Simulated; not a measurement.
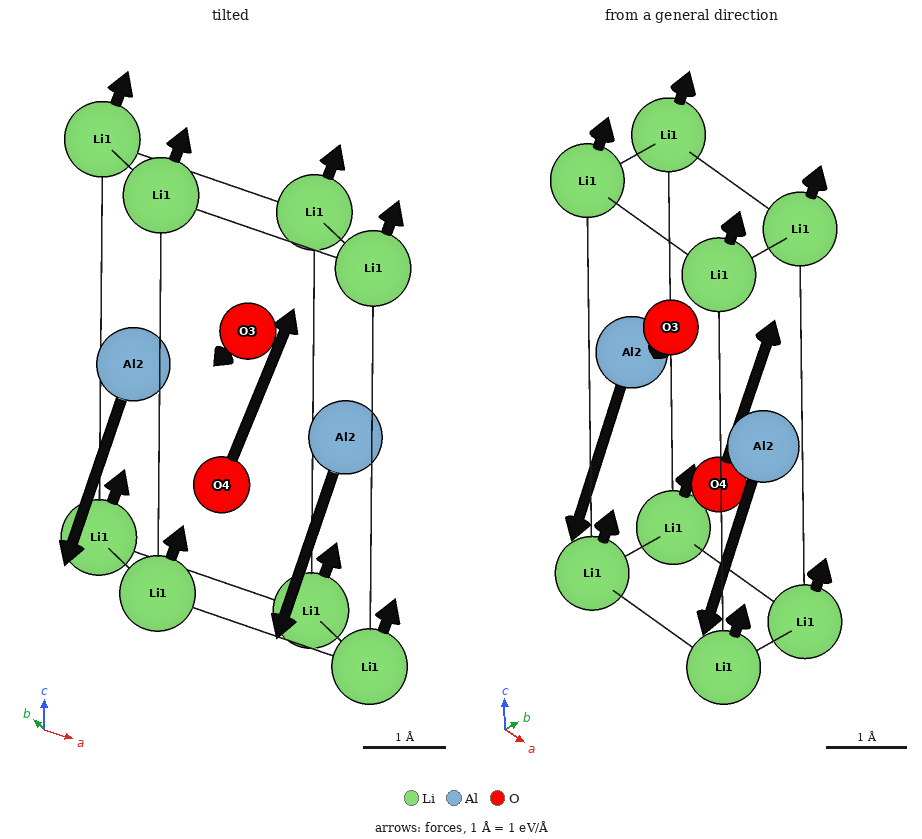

View slightly off an axis and from a general direction, drawn as a spheres-only model. The wireframe shows the cell (the run's own, in a reduced setting). The arrows are the computed forces on the atoms.

System: LiAlO₂. The calculation used an electronic-structure code, DFT PBE, scalar-relativistic, plane waves, PAW, with wavefunction cutoff 420 eV, k-points about 0.29 Å⁻¹ apart, Gaussian smearing of 0.02 eV, no spin polarisation.

Question: Would an optimiser stop at this geometry?

Answer: No. The atoms still feel forces of up to about 2.2 eV/Å, far above a usual threshold of 0.01 to 0.03 eV/Å.

Origin of the cell: a structure listed in the Materials Project. The cell was then strained or its atoms displaced on purpose. The program was used for an electronic-structure calculation on it.

Cost: the PBE single point behind this (4 atoms in its input) took 21 s of wall time on one thread (processor not recorded). The program was a development build.
